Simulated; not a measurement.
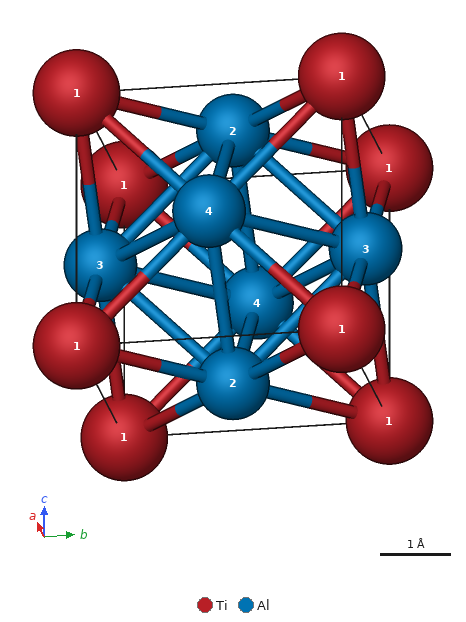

**Figure 1.** The structure as given in the input (ball-and-stick view of the cell of the calculation, seen at an oblique angle; atoms are numbered from 1 in the order of the input). An atom can appear more than once, as a periodic image.

# Geometry relaxation, with input and output: TiAl$_{3}$

System: TiAl$_{3}$ (4 atoms in the cell).
Method: DFT PBEsol, scalar-relativistic, plane waves, PAW, no spin polarisation.

The structure derives from a Materials Project entry. It belongs to a series of runs on one base structure; here: relaxed at 4 GPa. Figures and captions count atoms from 1; the log counts them from 0 in places.

Output:
```
Engine: dft, aarch64-unknown-linux-gnu
Pseudopotentials: kind: paw
Pseudopotential: Ti, paw, valence charge 12, recommended cutoff 420 eV (normal), Ti.paw
Pseudopotential: Al, paw, valence charge 3, recommended cutoff 420 eV (normal), Al.paw
Functional definition: PBEsol
  exchange = pbesol_x
  correlation = pbesol_c
Crystal: 4 atoms, lattice volume = 59.504 Å³
Basis set: ecut = 420 eV, 1189 PW (Γ), exchange–correlation on 54×54×54 points (8 copies of the dense FFT grid, shifted against one another)
Bands: 15, of which v1, the nominal top of the filled ones, is band 11 counted from 1 (10 counted from 0)
Symmetry: 48 space group operations
Space group: Pm-3m (ITA 221), of the structure as read, at distance tolerance 3.9e-5 Å
k-points: 56 of 1000
Non-local potential: Ti, projectors of the file, l = 0: 3, l = 1: 2, l = 2: 3, l = 3: 1
Non-local potential: Al, projectors of the file, l = 0: 2, l = 1: 2, l = 2: 1
PAW form: soft (Blöchl's): semilocal exchange-correlation on the pseudo side does not see the compensation charge
PAW frozen core: Ti, regenerated for the run's functional, and the local potential with it (the file was generated under x = pbe(κ = 0.804, μ = 0.2195149727645171), c = pbe(β = 0.06672455060314922))
PAW frozen core: Al, regenerated for the run's functional, and the local potential with it (the file was generated under x = pbe(κ = 0.804, μ = 0.2195149727645171), c = pbe(β = 0.06672455060314922))
PAW one-centre angular grid: Ti, 590 points (default); XC on 64 Gauss nodes
PAW one-centre angular grid: Al, 110 points (default); XC on 64 Gauss nodes
Initial density: superposition of atomic densities (neutral atoms: chi_scale 0, normalization atom), corrected by the library's trained network
Initial wavefunctions: pseudopotential atomic-orbital guess
Functional: x = pbesol(κ = 0.804, μ = 0.12345679012345678), c = pbesol(β = 0.046)
SCF iter   1: F=—  HF=-4049.034037 eV  |F-HF|=—  |Δ(HF+E_count)|=         —  Δρ=3.24e-3  dr2=7.73e-3  ethr=1.77e-3  ⟨swp⟩=5.3  Hψ=4799  notcnv=0
preconditioner: auto → Kerker (q_TF=auto, 2.294 Å⁻¹)  [metal: Δε(μ)=0.027 eV  Ē_g=5.705 eV  σ=0.100 eV  W_gap=0.15  n_scr=18 (ndim 8)  ℏωp=17.4 eV  f_vac=0.000  D(μ)=2.09/eV (n_scr^D=18)]
SCF iter   2: F=—  HF=-4049.032200 eV  |F-HF|=—  |Δ(HF+E_count)|=   1.84e-3  Δρ=1.80e-3  dr2=2.97e-3  ethr=3.68e-5  ⟨swp⟩=1.0  Hψ=1288  notcnv=0
SCF iter   3: F=—  HF=-4049.031367 eV  |F-HF|=—  |Δ(HF+E_count)|=   8.33e-4  Δρ=2.03e-4  dr2=4.45e-5  ethr=1.41e-5  ⟨swp⟩=2.7  Hψ=1400  notcnv=0
SCF iter   4: F=—  HF=-4049.031394 eV  |F-HF|=—  |Δ(HF+E_count)|=   2.68e-5  Δρ=4.73e-5  dr2=9.80e-7  ethr=2.12e-7  ⟨swp⟩=2.2  Hψ=1179  notcnv=0
iter 5 did not close the SCF: its close was put off for the readings that it lacked (scf_convergence_deferred on its scf_iter line)
SCF iter   5: F=-4049.031394 eV  HF=-4049.031394 eV  |F-HF|=1.59e-8  |Δ(HF+E_count)|=   1.24e-7  Δρ=7.25e-6  dr2=3.71e-8  ethr=4.66e-9  ⟨swp⟩=2.2  Hψ=1202  notcnv=0
SCF iter   6: F=-4049.031394 eV  HF=-4049.031394 eV  |F-HF|=3.47e-10  |Δ(HF+E_count)|=   9.03e-9  Δρ=1.18e-6  dr2=8.42e-10  ethr=1.77e-10  ⟨swp⟩=4.8  Hψ=4272  notcnv=0
SCF 1 converged in 6 iterations: F = -4049.031394 eV  dr2 = 8.42e-10
  greatest PAW one-centre occupation: 0.999 electrons in one spin orbital (limit 2), on the Ti atom at site 0 (counted from 0), in its partial waves of l = 0
relax step   1: F+E_penalty+E_count = -4049.03139385 eV  Δ(F+E_penalty+E_count) = +0.000e0 eV  max|allowed force component| = 5.506e-30 eV/Å  Δτ_max = 0.0000 Å  P = +4.047 GPa  Ω = 59.504 Å³  (6 SCF iters, dr2 threshold 1.00e-7 eV, accepted)
Initial density: handed on by an earlier stage of this run
Initial wavefunctions: pseudopotential atomic-orbital guess (no wavefunctions were taken with the density)
iter 1 solved again at ethr=4.49e-8 eV; its pass at ethr=3.10e-3 eV (dr2=9.43e-6 eV) is discarded
SCF iter   1: F=—  HF=-4049.031359 eV  |F-HF|=—  |Δ(HF+E_count)|=         —  Δρ=2.98e-6  dr2=4.81e-9  ethr=4.49e-8  ⟨swp⟩=2.8  Hψ=6921  notcnv=0
preconditioner: auto → Kerker (q_TF=auto, 2.294 Å⁻¹)  [metal: Δε(μ)=0.039 eV  Ē_g=5.706 eV  σ=0.100 eV  W_gap=0.22  n_scr=18 (ndim 8)  ℏωp=17.4 eV  f_vac=0.000  D(μ)=2.09/eV (n_scr^D=18)]
SCF iter   2: F=—  HF=-4049.031394 eV  |F-HF|=—  |Δ(HF+E_count)|=   3.49e-5  Δρ=1.46e-6  dr2=1.54e-9  ethr=2.29e-11  ⟨swp⟩=2.5  Hψ=1597  notcnv=0
SCF iter   3: F=—  HF=-4049.031394 eV  |F-HF|=—  |Δ(HF+E_count)|=  6.00e-11  Δρ=9.72e-7  dr2=6.60e-10  ethr=7.33e-12  ⟨swp⟩=1.0  Hψ=840  notcnv=0
iter 4 did not close the SCF: its close was put off for the readings that it lacked (scf_convergence_deferred on its scf_iter line)
SCF iter   4: F=-4049.031394 eV  HF=-4049.031394 eV  |F-HF|=3.18e-12  |Δ(HF+E_count)|=  6.14e-11  Δρ=1.19e-7  dr2=8.79e-12  ethr=3.14e-12  ⟨swp⟩=1.9  Hψ=949  notcnv=0
iter 5 did not close the SCF: its close was put off for the readings that it lacked (scf_convergence_deferred on its scf_iter line)
SCF iter   5: F=-4049.031394 eV  HF=-4049.031394 eV  |F-HF|=4.55e-13  |Δ(HF+E_count)|=  2.73e-12  Δρ=4.01e-8  dr2=8.91e-13  ethr=1.00e-12  ⟨swp⟩=1.0  Hψ=840  notcnv=0
iter 6 did not close the SCF: its close was put off for the readings that it lacked (scf_convergence_deferred on its scf_iter line)
SCF iter   6: F=-4049.031394 eV  HF=-4049.031394 eV  |F-HF|=4.55e-13  |Δ(HF+E_count)|=  1.36e-12  Δρ=1.07e-8  dr2=4.67e-14  ethr=1.00e-12  ⟨swp⟩=1.0  Hψ=840  notcnv=0
iter 7 did not close the SCF: its close was put off for the readings that it lacked (scf_convergence_deferred on its scf_iter line)
SCF iter   7: F=-4049.031394 eV  HF=-4049.031394 eV  |F-HF|=9.09e-13  |Δ(HF+E_count)|=    0.00e0  Δρ=6.26e-9  dr2=2.37e-14  ethr=1.00e-12  ⟨swp⟩=1.0  Hψ=840  notcnv=0
SCF iter   8: F=-4049.031394 eV  HF=-4049.031394 eV  |F-HF|=0.00e0  |Δ(HF+E_count)|=    0.00e0  Δρ=3.39e-9  dr2=7.10e-15  ethr=1.00e-12  ⟨swp⟩=1.9  Hψ=2113  notcnv=0
SCF 2 converged in 8 iterations: F = -4049.031394 eV  dr2 = 7.10e-15
relax step   2: F+E_penalty+E_count = -4049.03139385 eV  Δ(F+E_penalty+E_count) = -2.256e-10 eV  max|allowed force component| = 2.630e-30 eV/Å  Δτ_max = 0.0000 Å  P = +4.047 GPa  Ω = 59.504 Å³  stress off target by 4.72e-2 GPa  SCF on the basis re-selected at this cell (its energy is not comparable with the rows above)  (8 SCF iters)
```

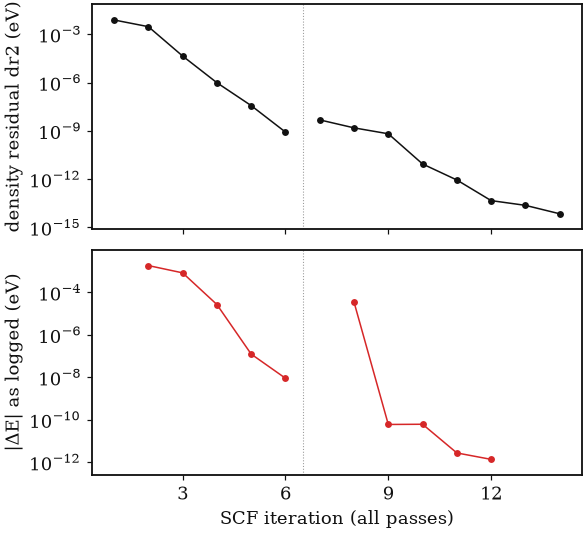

**Figure 2.** Convergence of the self-consistent field: density residual dr2 and size of the energy change against the SCF iteration. The dotted lines part the SCF passes of the relaxation: geometry steps, rejected trials and re-solves on a re-selected basis. The passes take 6 and 8 iterations.

```
basis re-selected at this cell: Δ(F+E_penalty+E_count) = -2.256e-10 eV, ΔP = -0.000 GPa vs the last step (what re-selecting the basis moved, of the pressure what is left beyond the Pulay correction that the steps carried, after the strain that the cell walked since its last selection, with what the two solves' SCF thresholds leave and, on support functions, any second-order correction that the steps lacked; it is no measure of the basis error at this ecutwfc). This SCF's stress stands 4.72e-2 GPa from its target on what of the cell is left free (relax.cell.stress_tol is 8.00e-2 GPa) and its largest allowed force component is 2.63e-30 eV/Å (relax.f_tol is 8.00e-3 eV/Å): within both
SCF converged after 8 iterations
Free energy (F): -4049.031394 eV
Harris-Foulkes:  -4049.031394 eV  (|F-HF|=0.00e0)
Internal energy: -4049.020948 eV  (E = F + TS)
E sigma→0 (E₀):  -4049.026171 eV
Entropy (-TS):   -0.010445 eV (-2.611 meV/atom)
Fermi energy:    10.917208 eV
--- Per-component energies (eV) ---
  E_band       = -136.852163
  E_kinetic    = 348.774063
  E_local      = -1166.866982  (includes V_loc(G=0)·N_el)
  E_nonlocal   = 42.620517
  E_hartree    = 517.689267
  E_xc         = -218.039894
  E_vxc        = -213.041957  (∫ρ·V_xc dr)
  E_paw        = -2388.577699  (= ΣΔE_a)
  E_vpaw       = -183.716445  (= ΣTr[D̂ρ^β])
  E_aug_tail   = 0.000109  (compensation charges beyond the density's cutoff)
  E_ewald      = -1184.817130
  E_core_change = 0.196801  (= ΣΔE_core)
  E_smearing   = -0.010445  (= −TS)
  E_closure    = -0.000000  (closes the sum)
  Σ components = -4049.031394   (vs F -4049.031394, Δ=0.00e0)
--- Forces (eV/Å), atoms counted from 1 ---
  atom   1  Ti     0.00000000     0.00000000    -0.00000000
  atom   2  Al     0.00000000    -0.00000000    -0.00000000
  atom   3  Al     0.00000000    -0.00000000     0.00000000
  atom   4  Al     0.00000000     0.00000000     0.00000000
  max |Σ_I F_I| component: 1.16e-29 eV/Å
--- Stress (GPa, compression-positive) ---
        4.047152       0.000000       0.000000
        0.000000       4.047152       0.000000
       -0.000000       0.000000       4.047152
  P = ⅓ Tr σ = 4.0472 GPa (40.472 kbar)
--- Band table (eV; the first three rows and the last of 56) ---
  k-point 0: bands = ["-45.7163", "-22.1419", "-22.1419", "-22.1419", "-0.1662", "7.6894", "7.6894", "8.6914", "8.6914", "8.6914", "11.0356", "11.0356", "11.0356", "11.5486", "15.2896"]
  k-point 1: bands = ["-45.7162", "-22.1443", "-22.1417", "-22.1417", "-0.0659", "6.9625", "7.7542", "8.6800", "8.6800", "9.0684", "11.0596", "11.0638", "11.0638", "11.9901", "14.9358"]
  k-point 2: bands = ["-45.7159", "-22.1505", "-22.1413", "-22.1413", "0.2323", "5.7531", "7.9379", "8.6466", "8.6466", "9.5980", "11.1240", "11.1611", "11.1611", "12.7591", "14.1657"]
  k-point 55: bands = ["-45.7133", "-22.1605", "-22.1605", "-22.1605", "5.6398", "5.6398", "5.6398", "5.7459", "7.3177", "7.3177", "7.3177", "11.1224", "12.1558", "12.1558", "13.8642"]
--- Relaxed structure (1 steps of the walk, 1 accepted, 1 SCFs on fresh bases) ---
  F+E_penalty+E_count = -4049.03139385 eV   max|allowed force component| = 2.630e-30 eV/Å   (the final SCF, on the basis selected at the relaxed cell)
  cell:  # Å, volume = 59.5041 Å³
    - [3.9040527967, 0.0, 0.0]
    - [0.0, 3.9040527967, 0.0]
    - [0.0, 0.0, 3.9040527967]
  atoms:
    - { symbol: Ti, position: [0.0, 0.0, 0.0] }
    - { symbol: Al, position: [0.49999999999999994, 0.49999999999999994, 0.0] }
    - { symbol: Al, position: [0.49999999999999994, 0.0, 0.49999999999999994] }
    - { symbol: Al, position: [0.0, 0.49999999999999994, 0.49999999999999994] }
```

Trajectory as extended XYZ (Å, eV, eV/Å), 2 frames, from step=1 to step=2:
```
4
Lattice="3.9041 0.0000 0.0000 0.0000 3.9041 0.0000 0.0000 0.0000 3.9041" Properties=species:S:1:pos:R:3:forces:R:3 step=1 energy=-4049.03139 pressure_GPa=4.05
Ti    0.0000    0.0000    0.0000    0.0000   0.0000   0.0000
Al    1.9520    1.9520    0.0000    0.0000   0.0000   0.0000
Al    1.9520    0.0000    1.9520    0.0000   0.0000   0.0000
Al    0.0000    1.9520    1.9520    0.0000   0.0000   0.0000
4
Lattice="3.9041 0.0000 0.0000 0.0000 3.9041 0.0000 0.0000 0.0000 3.9041" Properties=species:S:1:pos:R:3:forces:R:3 step=2 energy=-4049.03139 pressure_GPa=4.05
Ti    0.0000    0.0000    0.0000    0.0000   0.0000   0.0000
Al    1.9520    1.9520    0.0000    0.0000   0.0000   0.0000
Al    1.9520    0.0000    1.9520    0.0000   0.0000   0.0000
Al    0.0000    1.9520    1.9520    0.0000   0.0000   0.0000
```

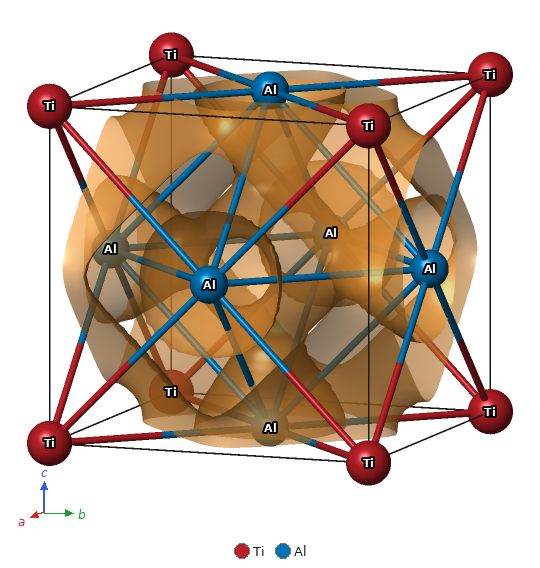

**Figure 3.** Isosurface of the ELF at 0.5 (orange), seen slightly off an axis. Only the valence region is drawn (cores and ρ < 0.01 e/Å³ removed). Sticks mark near contacts. The outline is the cell set on symmetry axes. Al–Al (2.76 Å): the ELF peaks at about 0.70 between the atoms. The plotted fields are those of the smooth pseudo-waves, so they aren't physical inside the PAW spheres.

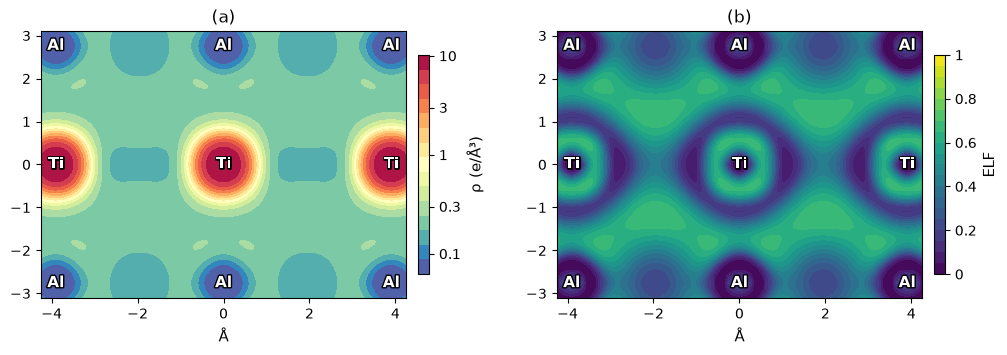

**Figure 4.** (a) valence charge density (pseudo); (b) electron localisation function on the (110) plane of the conventional cell. Ti–Al (2.76 Å): ρ is about 0.22 e/Å³ halfway; the ELF is about 0.35 at the midpoint (metallic bonding. Away from the nuclei the density in this plane falls to 0.13 e/Å³ at its lowest. The strong features right at Ti lie inside the PAW spheres (semicore, d or f shells) and say nothing about bonding.

This output came from the following input.

The input:
```yaml
crystal:
  lattice:
    - [3.9040527967, 0.0, 0.0]
    - [0.0, 3.9040527967, 0.0]
    - [0.0, 0.0, 3.9040527967]
  atoms:
    - { symbol: Ti, position: [0.0, 0.0, 0.0] }
    - { symbol: Al, position: [0.5, 0.5, 0.0] }
    - { symbol: Al, position: [0.5, 0.0, 0.5] }
    - { symbol: Al, position: [0.0, 0.5, 0.5] }
basis:
  ecutwfc: 420
kpoints:
  mp_grid: { grid: [10, 10, 10] }
hamiltonian:
  xc: pbesol
scf:
  occupations: { method: gaussian, width: 0.1 }
output:
  forces: true
  stress: true
  eigenvalues: true
  write_density: true
  write_potential: true
  elf: true
  volumetric_format: npy
relax:
  adjacent_minimum: "off"
  f_tol: 0.008
  max_steps: 50
  cell: { stress_tol: 0.08, p_target: 4.0 }
```

Run as:
```bash
dft run input.yaml --threads 1 --pin off --max-ram 2560MiB --backend cpu --events-out ev --progress --plain --runs-dir out
```

Key numbers:

```csv
quantity,value
outcome,converged
space group (tolerance 0.01 Å),Pm-3m (221)
electrons treated,21
free energy,−4049.0314 eV
Fermi energy,10.917 eV
gap on the k-point mesh,none (metallic)
pressure,4.05 GPa
final volume,59.50 Å³
largest force (length of the vector) at the end,under 0.001 eV/Å
final cell,"a = 3.904 Å, b = 3.904 Å, c = 3.904 Å, α = 90.00°, β = 90.00°, γ = 90.00°"
hardware,"1 thread of Arm Neoverse V2, 24 GiB of memory available, shared host"
wall time,7.4 s
peak memory,0.35 GiB
```
